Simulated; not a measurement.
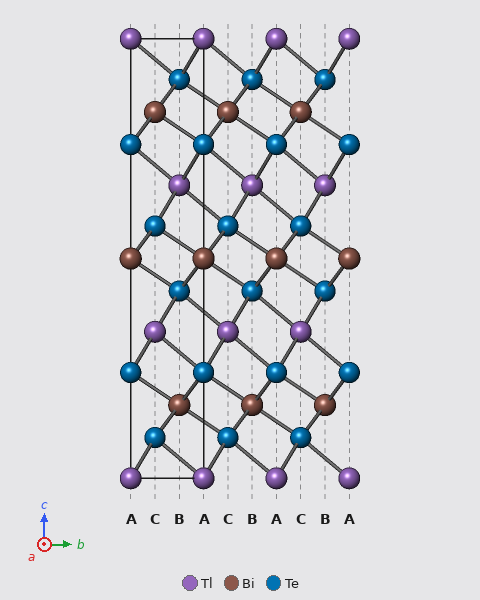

Projection along an edge of the hexagonal mesh, stacking direction c upwards. The dashed lines mark the three columns A (0, 0), B (1/3, 2/3) and C (2/3, 1/3). The sequence starts with the first layer at or above the cell's origin.

TlBiTe2. Coordinates: the geometry relaxed with the program, DFT PBE, scalar-relativistic, plane waves, PAW.

Question: Read off the stacking sequence over one period.

Answer: Tl(A) – Te(C) – Bi(B) – Te(A) – Tl(C) – Te(B) – Bi(A) – Te(C) – Tl(B) – Te(A) – Bi(C) – Te(B) (twelve layers in 23.95 Å).

Question: How are the Te layers alone stacked?

Answer: Te layers alone: CABCAB, the cubic close-packed type.

Question: Which positions between or in the Te layers do the other atoms fill?

Answer: Bi: three octahedral sites; Tl: three octahedral sites (per hexagonal cell).
